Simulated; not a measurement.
## Band-structure calculation, with input and output: ZrSe$_{2}$ (part 2 of 2)

Continued. System: ZrSe$_{2}$ (P-3m1, 3 atoms in the cell). Method: DFT, HSE06, plane waves, PAW, no spin polarisation; cutoff 420 eV, 6×6×4 k-mesh, fixed occupations. The structure derives from an entry of the Crystallography Open Database. The geometry comes from this level: r2scan-rvv10 (a point of a series of strains). It belongs to a series of runs on one base structure; here: uniaxial_z strain +4.5%.

Geometry of the input (Å; fractional positions):
```
3.7894  0.0000  0.0000
-1.8947  3.2817  0.0000
0.0000  0.0000  6.4600
Zr 0.0000  0.0000  0.0000
Se 0.3333  0.6667  0.2437
Se 0.6667  0.3333  0.7563
```

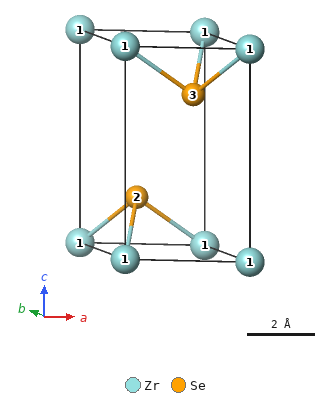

The structure as given in the input (ball-and-stick view of the cell of the calculation, seen slightly off an axis; atoms are numbered from 1 in the order of the input).

```
hybrid outer 3: dexx = +5.629e-10 eV, tail = 5.54e-10 eV, Δε = 4.72e-5 eV (about 1.03e-5 eV left of the loop's levels), ΔF = 7.97e-5 eV/Å (tail 1.68e-4)
NSCF: frozen V_eff on 7 k-points
hybrid SCF converged: 3 outer / 15 inner (+5 warm-up), last move |dexx| = 5.63e-10 eV, tail = 5.54e-10 eV
Stability not checked: this state was not tested for a lower state beside it, because the functional holds exact exchange (a hybrid, or Hartree-Fock), whose exchange loop this test does not read (fock_operator; see scf.lower_state_search)
Free energy (F): -15131.662547 eV
Frozen-core exchange: fock
Harris-Foulkes:  -15131.662547 eV  (|F-HF|=9.82e-11)
Internal energy: -15131.662547 eV  (E = F + TS)
E sigma→0 (E₀):  -15131.662547 eV
Fermi energy:    7.702358 eV
--- Per-component energies (eV) ---
  E_band       = -1041.689529
  E_kinetic    = 567.410612
  E_local      = -6102.424856  (includes V_loc(G=0)·N_el)
  E_nonlocal   = -1116.864830
  E_hartree    = 2877.818034
  E_xc         = -297.885348
  E_vxc        = -310.177893  (∫ρ·V_xc dr)
  E_exx        = -168.004198  (= α·E_x^exact, valence–valence)
  E_paw        = -6681.494790  (= ΣΔE_a)
  E_vpaw       = 500.740679  (= ΣTr[D̂ρ^β])
  E_aug_tail   = -0.001166  (compensation charges beyond the density's cutoff)
  E_ewald      = -4207.679947
  E_core_change = -2.536059  (= ΣΔE_core)
  E_smearing   = -0.000000  (= −TS)
  E_closure    = 0.000000  (closes the sum)
  Σ components = -15131.662547   (vs F -15131.662547, Δ=-1.82e-12)
--- Forces (eV/Å), atoms counted from 1 ---
  atom   1  Zr     0.00000000     0.00000000     0.00000000
  atom   2  Se     0.00000000    -0.00000000    -0.14523090
  atom   3  Se    -0.00000000     0.00000000     0.14523090
  max |Σ_I F_I| component: 4.63e-18 eV/Å
--- Stress (GPa, compression-positive) ---
       -0.129974       0.000000      -0.000000
        0.000000      -0.129974       0.000000
        0.000000       0.000000      -0.420604
  P = ⅓ Tr σ = -0.2269 GPa (-2.269 kbar)
--- Band table (eV; the first three rows and the last of 24) ---
  k-point 0: bands = ["-45.2932", "-42.8462", "-42.8462", "-42.8461", "-42.8461", "-42.8413", "-42.8411", "-42.8378", "-42.8378", "-42.8376", "-42.8376", "-21.9428", "-21.8093", "-21.8093", "-6.6654", "-5.3903", "2.6961", "4.8188", "4.8188", "7.4624", "7.7024", "7.7024", "9.5562", "9.5562", "10.0619", "12.9072"]
  k-point 1: bands = ["-45.2932", "-42.8462", "-42.8462", "-42.8461", "-42.8461", "-42.8413", "-42.8411", "-42.8378", "-42.8378", "-42.8376", "-42.8376", "-21.9428", "-21.8093", "-21.8093", "-6.5797", "-5.5211", "3.0888", "4.8350", "4.8350", "6.5668", "7.6449", "7.6449", "9.5472", "9.5472", "10.3486", "13.0490"]
  k-point 2: bands = ["-45.2932", "-42.8462", "-42.8462", "-42.8461", "-42.8461", "-42.8413", "-42.8411", "-42.8378", "-42.8378", "-42.8376", "-42.8376", "-21.9429", "-21.8093", "-21.8093", "-6.4689", "-5.6757", "3.6730", "4.8517", "4.8517", "5.6304", "7.5885", "7.5885", "9.5379", "9.5379", "10.4892", "13.1981"]
  k-point 23: bands = ["-45.2798", "-42.8463", "-42.8461", "-42.8461", "-42.8429", "-42.8407", "-42.8407", "-42.8373", "-42.8373", "-42.8373", "-42.8372", "-21.9620", "-21.9620", "-21.8861", "-5.3550", "-5.3550", "3.7171", "3.7171", "3.9704", "5.1859", "5.4381", "5.4381", "10.4126", "10.8315", "10.8315", "13.3574"]
```

File bands.tsv:
```
# k_distance	band_0	band_1	band_2	band_3	band_4	band_5	band_6	band_7	band_8	band_9	band_10	band_11	band_12	band_13	band_14	band_15	band_16	band_17	band_18	band_19	band_20	band_21	band_22	band_23	band_24	band_25
# fermi_ev = 7.702358
# lock_threshold_ev = 1e-6
# [0, 0, 0] at k_distance = 0.000000
# [0.5, 0, 0] at k_distance = 0.957305
# [0.3333333333, 0.3333333333, 0] at k_distance = 1.510006
# [0, 0, 0.5] at k_distance = 2.717652
# [0.5, 0, 0.5] at k_distance = 3.674957
# [0.3333333333, 0.3333333333, 0.5] at k_distance = 4.227658
# [0, 0.5, 0.5] at k_distance = 4.780358
# levels_relative_to = fermi_ev
# free_energy_ev = -15131.662547
# largest_residual_norms_ev = 5.102e-5 7.110e-5 7.536e-5 8.040e-5 8.822e-5 6.022e-5 7.362e-5 6.522e-5 8.352e-5 6.654e-5 7.704e-5 9.656e-5 1.592e-4 1.676e-4 2.422e-4 2.831e-4 8.120e-4 8.827e-4 8.705e-4 1.220e-3 9.881e-4 1.052e-3 9.311e-4 6.930e-4 8.659e-4 9.148e-4
0.000000	-52.995608	-50.548591	-50.548591	-50.548417	-50.548417	-50.543692	-50.543422	-50.540133	-50.540133	-50.539981	-50.539981	-29.645189	-29.511668	-29.511668	-14.367784	-13.092681	-5.006266	-2.883581	-2.883581	-0.239968	0.000000	0.000000	1.853847	1.853847	2.359505	5.204798
0.957305	-52.983664	-50.548665	-50.548637	-50.548164	-50.545675	-50.543186	-50.543174	-50.539991	-50.539877	-50.539484	-50.539328	-29.734196	-29.593893	-29.560389	-13.310810	-12.970655	-5.013671	-3.364331	-2.863603	-2.730589	-2.205930	-1.381489	1.210134	3.532218	3.936151	5.763250
1.510006	-52.982183	-50.548495	-50.548445	-50.548445	-50.545424	-50.543101	-50.543101	-50.539676	-50.539676	-50.539582	-50.539569	-29.664432	-29.664432	-29.588551	-13.055659	-13.055659	-4.014281	-3.852666	-3.852666	-2.506374	-2.506374	-2.066425	2.651569	3.494328	3.494328	4.944707
2.717652	-52.995606	-50.548543	-50.548543	-50.548456	-50.548456	-50.543617	-50.543493	-50.540164	-50.540164	-50.539951	-50.539951	-29.645217	-29.511673	-29.511673	-14.171251	-13.378008	-4.029356	-2.850700	-2.850700	-2.071920	-0.113855	-0.113855	1.835565	1.835565	2.786821	5.495778
3.674957	-52.983671	-50.548711	-50.548517	-50.548313	-50.545612	-50.543197	-50.543149	-50.540015	-50.539857	-50.539477	-50.539339	-29.734083	-29.593798	-29.560454	-13.379445	-12.886159	-5.090110	-3.866442	-2.854150	-2.802962	-1.246153	-1.161301	1.023747	3.523684	3.919806	5.441915
4.227658	-52.982193	-50.548648	-50.548454	-50.548454	-50.545262	-50.543098	-50.543098	-50.539675	-50.539675	-50.539610	-50.539550	-29.664360	-29.664360	-29.588463	-13.057336	-13.057336	-3.985274	-3.985274	-3.731953	-2.516455	-2.264233	-2.264233	2.710200	3.129136	3.129136	5.655036
4.780358	-52.983671	-50.548711	-50.548517	-50.548313	-50.545612	-50.543197	-50.543149	-50.540015	-50.539857	-50.539477	-50.539339	-29.734083	-29.593798	-29.560454	-13.379445	-12.886159	-5.090110	-3.866442	-2.854150	-2.802962	-1.246153	-1.161301	1.023747	3.523684	3.919806	5.441915
```

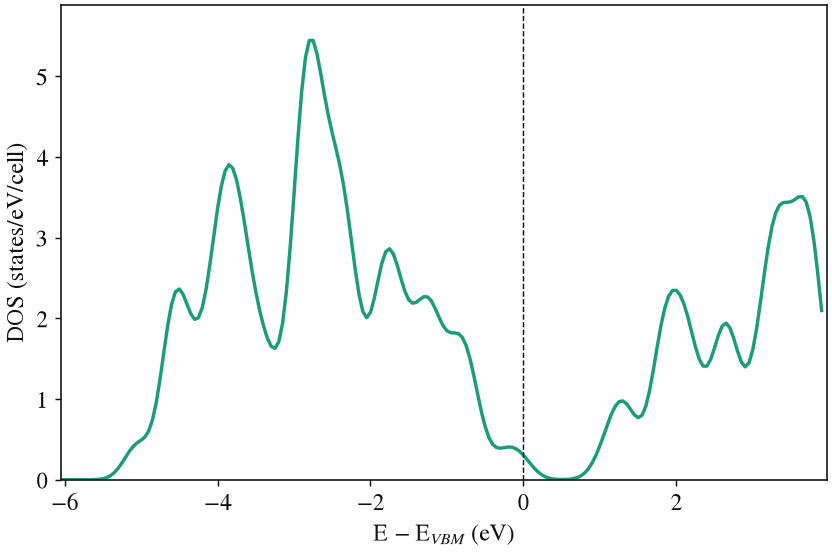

Density of states (the curve is built from the levels of the k mesh with Gaussians 0.4 eV wide, which also blur the band edges), with energies from the valence-band top. There is a gap of 1.02 eV on the k-point mesh. Small ripples come from the finite k-point mesh.

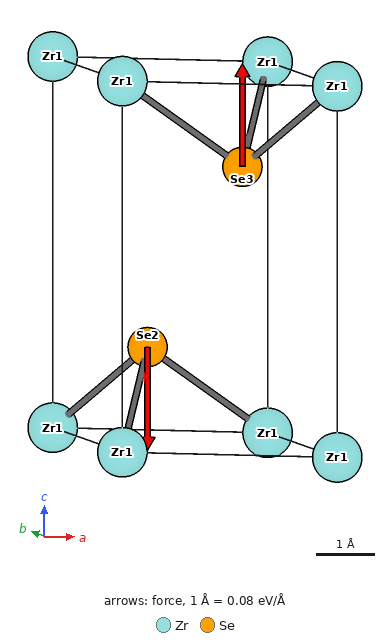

Forces on the atoms as red arrows (ball-and-stick view of the cell of the calculation, seen slightly off an axis; atoms are numbered from 1 in the order of the input). The largest act on Se2, Se3 (0.15 eV/Å). The geometry is not a stationary point of this energy.

Key numbers:

```json
{"quantity": "outcome", "value": "converged"}
{"quantity": "space group (tolerance 0.01 Å)", "value": "P-3m1 (164)"}
{"quantity": "electrons treated", "value": "44"}
{"quantity": "free energy", "value": "−15131.6625 eV"}
{"quantity": "Fermi energy", "value": "7.702 eV"}
{"quantity": "gap on the k-point mesh", "value": "1.02 eV"}
{"quantity": "pressure", "value": "−0.23 GPa"}
{"quantity": "largest force (length of the vector)", "value": "0.145 eV/Å"}
{"quantity": "wall time", "value": "84 s (CPU time 5.3 min)"}
{"quantity": "peak memory", "value": "2.3 GiB"}
```

Warnings of the run: the exchange loop's threshold is looser than advised for the stress; the SCF threshold is looser than advised for the printed stress.

Hardware: 4 threads of Arm Neoverse V1. The host was shared, and the program was a development build.
